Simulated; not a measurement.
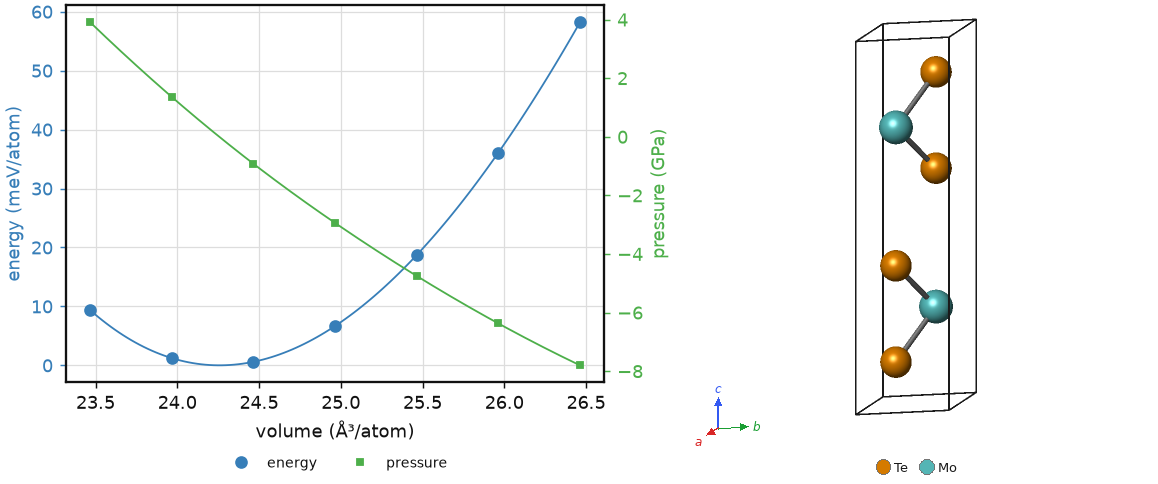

Plotted: energy and pressure against volume for Te₂Mo, space group P6_3/mmc (No. 194). The conventional cell is drawn beside the plot.

The given structure:
```
CELL_PARAMETERS angstrom
3.51820 0.00000 0.00000
-1.75910 3.04685 0.00000
0.00000 0.00000 13.97360
ATOMIC_POSITIONS crystal
Te 0.66667 0.33333 0.37900
Te 0.33333 0.66667 0.87900
Te 0.66667 0.33333 0.12100
Te 0.33333 0.66667 0.62100
Mo 0.66667 0.33333 0.75000
Mo 0.33333 0.66667 0.25000
```

Calculation: plane-wave DFT, spinors without magnetism; energies at scaled volumes of the given cell, shape and fractions fixed, counted from the fit's minimum, third-order Birch-Murnaghan fit. Level: LDA, spin-orbit coupling, no spin polarisation.

k mesh 9×9×2; occupations Fermi–Dirac; smearing width 0.05 eV; potentials built-in PAW; wave cutoff 420 eV; density cutoff 1680 eV.

How stiff is the solid, and where is its volume at rest?

Answer. A third-order Birch–Murnaghan fit gives V0 = 24.26 Å³/atom, B0 = 109 GPa and B′ = 4.6.

What does the pressure do across the range?

Answer. It falls from 3.91 GPa at volume 23.47 Å³/atom to −7.80 GPa at 26.46 Å³/atom, and changes sign near 24.26 Å³/atom.

Note: the atomic fractions, and in a volume scan the shape, are frozen while scaling, which makes layered, chain and framework solids too stiff.

Run time: the LDA equation of state with spin-orbit coupling behind this (6 atoms in its input) took 5.5 min (wall time) on 2 threads of Arm Neoverse V1. The host was shared, and the program was a development build.
